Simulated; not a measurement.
## Geometry relaxation, with input and output: AlN (part 3 of 3)

The same run, continued: AlN (slab, 12 atoms in the cell); DFT r2SCAN, scalar-relativistic, plane waves, PAW, no spin polarisation; cutoff 500 eV, 9×6×1 k-mesh, Gaussian smearing of 0.05 eV. The structure derives from an entry of the Crystallography Open Database. The input holds or restrains some coordinates. It belongs to a series of runs on one base structure; here: clean slab, lower half held.

Geometry of the input (Å; fractional positions):
```
3.1067  0.0000  0.0000
0.0000  4.9784  0.0000
0.0000  0.0000  23.2777
Al 0.0000  0.9983  0.3652
N  0.0000  0.6167  0.3652
Al 0.5000  0.4983  0.4037
N  0.5000  0.1167  0.4037
Al 0.5000  0.9983  0.4807
N  0.5000  0.6167  0.4807
Al 0.0000  0.4983  0.5193
N  0.0000  0.1167  0.5193
Al 0.0000  0.9983  0.5963
N  0.0000  0.6167  0.5963
Al 0.5000  0.4983  0.6348
N  0.5000  0.1167  0.6348
```

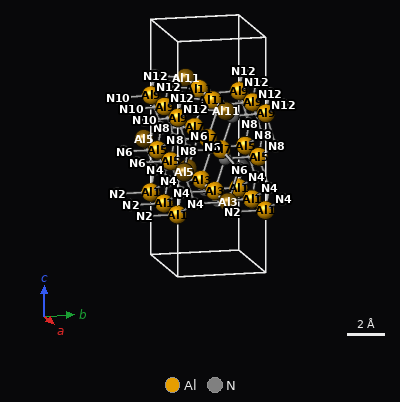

Figure 1. The geometry at step 4 of the log (ball-and-stick view of the 2 × 1 repeat of the cell, with the vacuum cut short, seen slightly off an axis; neighbours outside the cell are drawn fainter; atoms are numbered from 1 in the order of the input).

Output, continued:
```
--- Per-component energies (eV) ---
  E_band       = -318.702094
  E_kinetic    = 953.989111
  E_local      = -24456.077097  (includes V_loc(G=0)·N_el)
  E_nonlocal   = 326.768431
  E_hartree    = 11833.845231
  E_xc         = -588.593158
  E_vxc        = -709.653421  (∫ρ·V_xc dr)
  E_paw        = -3614.165926  (= ΣΔE_a)
  E_vpaw       = -140.354344  (= ΣTr[D̂ρ^β])
  E_aug_tail   = 0.000112  (compensation charges beyond the density's cutoff)
  E_vtau       = 38.952212  (kinetic-family band-sum trace: ∫τ·v_τ [+ j·A + Jᵃ·Aᵃ] dr)
  E_efield     = 0.000220  (sawtooth field / dipole correction)
  E_vefield    = -0.019676  (∫n·V_field dr)
  E_ewald      = 9979.047166
  E_core_change = -0.538036  (= ΣΔE_core)
  E_smearing   = -0.000000  (= −TS)
  E_closure    = -0.000000  (closes the sum)
  Σ components = -5565.723946   (vs F -5565.723946, Δ=0.00e0)
--- Forces (eV/Å), atoms counted from 1 ---
  atom   1  Al     0.00000000    -1.99978627     2.12199755
  atom   2  N      0.00000000     0.93841554     0.53429123
  atom   3  Al     0.00000000     1.06873752    -1.92555081
  atom   4  N      0.00000000     0.32647127    -1.47065122
  atom   5  Al     0.00000000    -0.32678025     0.31152371
  atom   6  N      0.00000000    -0.00757554     0.43279048
  atom   7  Al     0.00000000    -0.00014931     0.00483162
  atom   8  N      0.00000000     0.00005186    -0.00301185
  atom   9  Al     0.00000000    -0.00320555    -0.00347615
  atom  10  N      0.00000000     0.00030591    -0.00010944
  atom  11  Al     0.00000000    -0.00098831     0.00001840
  atom  12  N      0.00000000     0.00404675    -0.00260149
  max |Σ_I F_I| component: 4.56e-4 eV/Å
--- Band table (eV; the first three rows and the last of 20) ---
  k-point 0: bands = ["-17.3118", "-16.6674", "-15.8112", "-15.1262", "-14.3639", "-13.8838", "-7.2886", "-6.6106", "-6.3252", "-5.3190", "-5.1417", "-4.4565", "-3.7008", "-3.3994", "-3.2664", "-2.6786", "-2.3955", "-2.1524", "-2.0613", "-1.6960", "-1.5250", "-1.3500", "-0.9999", "-0.8608", "1.0369", "2.2711", "4.3178", "4.7445", "4.8978", "5.1675", "5.4859", "5.6808", "6.2540", "6.4604", "6.8490", "7.0671"]
  k-point 1: bands = ["-17.2165", "-16.6063", "-15.7933", "-15.2850", "-14.4487", "-13.9620", "-6.9805", "-6.7146", "-6.1928", "-5.5494", "-4.7139", "-4.2750", "-3.7055", "-3.6455", "-3.2277", "-2.6640", "-2.2777", "-2.1965", "-2.1484", "-2.0820", "-1.5686", "-1.4000", "-1.0898", "-0.9067", "1.2230", "2.4307", "4.4979", "4.6774", "4.9408", "5.0769", "5.3315", "5.7270", "6.1089", "6.5114", "6.9235", "7.2723"]
  k-point 2: bands = ["-16.9539", "-16.4838", "-15.8097", "-15.6056", "-14.6106", "-14.1289", "-6.8368", "-6.1892", "-6.0283", "-5.7068", "-4.3412", "-3.8510", "-3.7276", "-3.5136", "-3.3290", "-3.1364", "-2.6465", "-2.3389", "-2.2984", "-2.2046", "-1.6576", "-1.4500", "-1.1615", "-1.0018", "1.3275", "2.6524", "4.5733", "4.9356", "5.0872", "5.3351", "5.4833", "5.9489", "6.0862", "6.5770", "6.7992", "7.1011"]
  k-point 19: bands = ["-15.7654", "-15.6150", "-15.2810", "-15.0197", "-14.1205", "-13.5659", "-7.0969", "-6.9125", "-6.8246", "-6.7861", "-6.3014", "-5.9285", "-4.3362", "-4.1817", "-3.3339", "-3.2364", "-2.8799", "-2.8506", "-2.7308", "-2.4664", "-2.2992", "-2.1209", "-1.1593", "-0.8032", "2.5561", "3.4580", "4.5782", "4.9580", "5.2281", "5.5485", "5.8541", "6.1246", "7.6132", "7.7144", "8.3373", "8.6502"]
--- Relaxed structure (6 steps of the walk, 6 accepted, 0 SCFs on fresh bases) ---
  F+E_penalty+E_count = -5565.72394594 eV   max|allowed force component| = 4.765e-3 eV/Å
  atoms:
    - { symbol: Al, position: [0.0, 0.9983070975999999, 0.36515604949999997] }
    - { symbol: N, position: [0.0, 0.6166929024, 0.36515604949999997] }
    - { symbol: Al, position: [0.5, 0.4983070976, 0.4036828925] }
    - { symbol: N, position: [0.5, 0.11669290239999999, 0.4036828925] }
    - { symbol: Al, position: [0.5, 0.9983070975999999, 0.4807365785] }
    - { symbol: N, position: [0.5, 0.6166929024, 0.4807365785] }
    - { symbol: Al, position: [0.0, 0.4963504980216798, 0.5169845354436627] }
    - { symbol: N, position: [0.0, 0.11665343164685221, 0.5178803147682153] }
    - { symbol: Al, position: [0.0, 1.0037512038767313, 0.5989320586728529] }
    - { symbol: N, position: [0.0, 0.6223036404125143, 0.5962235803993678] }
    - { symbol: Al, position: [0.5, 0.4730790295150899, 0.6231986825947176] }
    - { symbol: N, position: [0.5, 0.12169862321060705, 0.6314843781672974] }
```

Trajectory as extended XYZ (Å, eV, eV/Å), 6 frames, from step=1 to step=6:
```
12
Lattice="3.1067 0.0000 0.0000 0.0000 4.9784 0.0000 0.0000 0.0000 23.2777" Properties=species:S:1:pos:R:3:forces:R:3 step=1 energy=-5565.16572
Al    0.0000    4.9700    8.5000    0.0000  -2.0240   2.1036
N     0.0000    3.0701    8.5000    0.0000   0.9486   0.4978
Al    1.5533    2.4808    9.3968    0.0000   1.1096  -1.7717
N     1.5533    0.5809    9.3968    0.0000   0.3319  -1.3687
Al    1.5533    4.9700   11.1905    0.0000  -0.3074   0.3668
N     1.5533    3.0701   11.1905    0.0000  -0.0591   0.7258
Al    0.0000    2.4808   12.0873    0.0000  -0.3074  -0.3668
N     0.0000    0.5809   12.0873    0.0000  -0.0591  -0.7258
Al    0.0000    4.9700   13.8809    0.0000   1.1096   1.7716
N     0.0000    3.0701   13.8809    0.0000   0.3319   1.3687
Al    1.5533    2.4808   14.7777    0.0000  -2.0239  -2.1036
N     1.5533    0.5809   14.7777    0.0000   0.9486  -0.4977
12
Lattice="3.1067 0.0000 0.0000 0.0000 4.9784 0.0000 0.0000 0.0000 23.2777" Properties=species:S:1:pos:R:3:forces:R:3 step=2 energy=-5565.55478
Al    0.0000    4.9700    8.5000    0.0000  -2.0242   2.0976
N     0.0000    3.0701    8.5000    0.0000   0.9464   0.5006
Al    1.5533    2.4808    9.3968    0.0000   1.1136  -1.8117
N     1.5533    0.5809    9.3968    0.0000   0.3276  -1.3752
Al    1.5533    4.9700   11.1905    0.0000  -0.3695   0.4142
N     1.5533    3.0701   11.1905    0.0000  -0.0831   0.4933
Al    0.0000    2.4749   12.0642    0.0000  -0.0031  -0.5388
N     0.0000    0.5778   12.0821    0.0000   0.1995  -0.5120
Al    0.0000    5.0243   13.9139    0.0000   0.1221   1.0298
N     0.0000    3.1232   13.8409    0.0000  -0.3718   1.0855
Al    1.5533    2.4160   14.5966    0.0000  -1.1317  -0.6221
N     1.5533    0.5789   14.7879    0.0000   1.2745  -0.7601
12
Lattice="3.1067 0.0000 0.0000 0.0000 4.9784 0.0000 0.0000 0.0000 23.2777" Properties=species:S:1:pos:R:3:forces:R:3 step=3 energy=-5565.69564
Al    0.0000    4.9700    8.5000    0.0000  -2.0079   2.1138
N     0.0000    3.0701    8.5000    0.0000   0.9411   0.5244
Al    1.5533    2.4808    9.3968    0.0000   1.0809  -1.8894
N     1.5533    0.5809    9.3968    0.0000   0.3258  -1.4405
Al    1.5533    4.9700   11.1905    0.0000  -0.3160   0.3785
N     1.5533    3.0701   11.1905    0.0000   0.0152   0.4264
Al    0.0000    2.4765   12.0429    0.0000   0.0698  -0.0346
N     0.0000    0.5848   12.0630    0.0000   0.0085  -0.0556
Al    0.0000    5.0335   13.9471    0.0000  -0.5233   0.1791
N     0.0000    3.1021   13.8803    0.0000   0.2291   0.1069
Al    1.5533    2.3482   14.5175    0.0000   1.0374  -0.1310
N     1.5533    0.6349   14.7329    0.0000  -0.8612  -0.1776
12
Lattice="3.1067 0.0000 0.0000 0.0000 4.9784 0.0000 0.0000 0.0000 23.2777" Properties=species:S:1:pos:R:3:forces:R:3 step=4 energy=-5565.72269
Al    0.0000    4.9700    8.5000    0.0000  -2.0017   2.1202
N     0.0000    3.0701    8.5000    0.0000   0.9394   0.5325
Al    1.5533    2.4808    9.3968    0.0000   1.0685  -1.9101
N     1.5533    0.5809    9.3968    0.0000   0.3266  -1.4607
Al    1.5533    4.9700   11.1905    0.0000  -0.2956   0.3407
N     1.5533    3.0701   11.1905    0.0000   0.0066   0.4472
Al    0.0000    2.4769   12.0401    0.0000  -0.0760  -0.0891
N     0.0000    0.5812   12.0595    0.0000   0.0357  -0.0631
Al    0.0000    5.0001   13.9406    0.0000  -0.0329   0.0874
N     0.0000    3.0999   13.8777    0.0000  -0.0337   0.0409
Al    1.5533    2.3522   14.5055    0.0000   0.0401   0.0368
N     1.5533    0.6037   14.7086    0.0000   0.0245  -0.0802
12
Lattice="3.1067 0.0000 0.0000 0.0000 4.9784 0.0000 0.0000 0.0000 23.2777" Properties=species:S:1:pos:R:3:forces:R:3 step=5 energy=-5565.72349
Al    0.0000    4.9700    8.5000    0.0000  -1.9992   2.1227
N     0.0000    3.0701    8.5000    0.0000   0.9381   0.5352
Al    1.5533    2.4808    9.3968    0.0000   1.0679  -1.9293
N     1.5533    0.5809    9.3968    0.0000   0.3263  -1.4743
Al    1.5533    4.9700   11.1905    0.0000  -0.3269   0.3214
N     1.5533    3.0701   11.1905    0.0000  -0.0059   0.4365
Al    0.0000    2.4693   12.0328    0.0000   0.0294   0.0352
N     0.0000    0.5817   12.0543    0.0000  -0.0342   0.0509
Al    0.0000    4.9956   13.9485    0.0000   0.0262  -0.0939
N     0.0000    3.0985   13.8811    0.0000  -0.0101  -0.0104
Al    1.5533    2.3566   14.5092    0.0000  -0.0226  -0.0172
N     1.5533    0.6068   14.7016    0.0000   0.0106   0.0230
12
Lattice="3.1067 0.0000 0.0000 0.0000 4.9784 0.0000 0.0000 0.0000 23.2777" Properties=species:S:1:pos:R:3:forces:R:3 step=6 energy=-5565.72395
Al    0.0000    4.9700    8.5000    0.0000  -1.9998   2.1220
N     0.0000    3.0701    8.5000    0.0000   0.9384   0.5343
Al    1.5533    2.4808    9.3968    0.0000   1.0687  -1.9256
N     1.5533    0.5809    9.3968    0.0000   0.3265  -1.4706
Al    1.5533    4.9700   11.1905    0.0000  -0.3268   0.3115
N     1.5533    3.0701   11.1905    0.0000  -0.0076   0.4328
Al    0.0000    2.4710   12.0342    0.0000  -0.0001   0.0048
N     0.0000    0.5807   12.0551    0.0000   0.0001  -0.0030
Al    0.0000    4.9971   13.9418    0.0000  -0.0032  -0.0035
N     0.0000    3.0981   13.8787    0.0000   0.0003   0.0000
Al    1.5533    2.3552   14.5066    0.0000  -0.0010   0.0000
N     1.5533    0.6059   14.6995    0.0000   0.0041  -0.0026
```

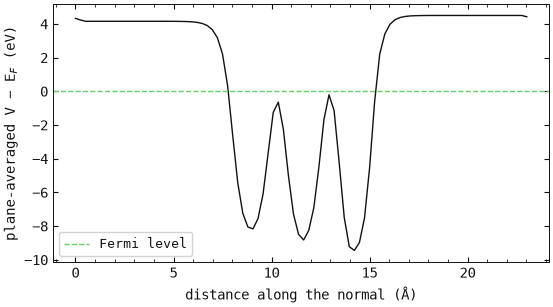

Figure 2. Plane average of the electrostatic potential energy of an electron across the cell, from the Fermi level. The vacuum level lies 4.50 eV above the Fermi level on the upper side and 4.16 eV on the lower.

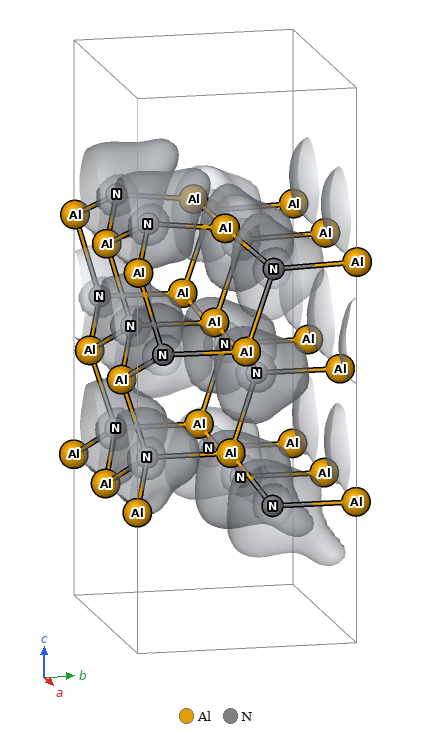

Figure 3. Isosurface of the ELF at 0.7 (grey), seen slightly off an axis. Core shells and regions of very low density are left out. Sticks mark near contacts. Along the contacts the grid gives the following. Al–N (1.76 Å): the ELF is about 0.85 at the midpoint. Al–N (1.83 Å): the ELF is about 0.85 at the midpoint. The fields are those of the smooth PAW valence density.

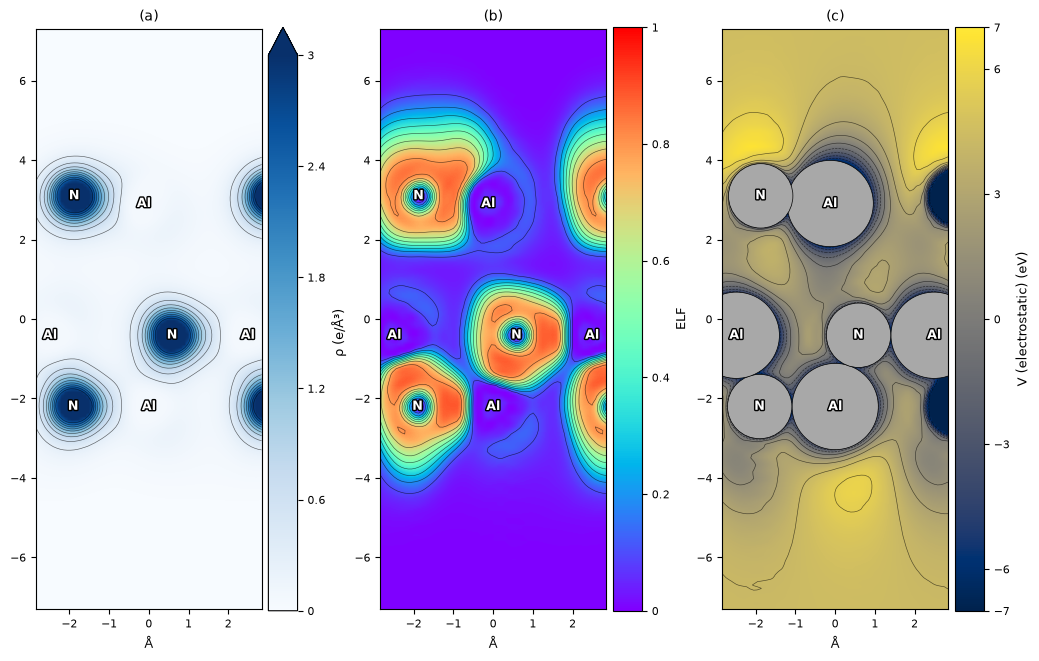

Figure 4. (a) valence pseudo-density; (b) ELF; (c) electrostatic potential (local pseudopotential plus Hartree) felt by an electron on the (100) plane of the calculation cell, a cut from vacuum to vacuum. Grey discs, where drawn, cover atomic cores. Atoms in the plane: Al and N. Al–N (1.76 Å): the density is about 0.86 e/Å³ at the midpoint; the ELF is about 0.85 at the midpoint. Al–N (1.89 Å): ρ is about 0.68 e/Å³ halfway; the ELF is about 0.85 at the midpoint. The density dies away to nearly zero in the vacuum.

Results in brief:

```csv
quantity,value
outcome,converged under the restraints of the input
electrons treated,48
free energy,−5565.7239 eV
"vacuum level above the Fermi level, top face",4.50 eV
"vacuum level above the Fermi level, bottom face",4.16 eV
Fermi energy,0.117 eV
gap on the k-point mesh,1.84 eV
final volume,360.02 Å³
vacuum level above the Fermi level (upper face),4.50 eV
"largest force (length of the vector) at the end, held atoms and coordinates included",2.916 eV/Å
wall time,81 s (CPU time 2.7 min)
peak memory,1.4 GiB
```

The program warns: the exchange-correlation potential is rough where the density is thin.
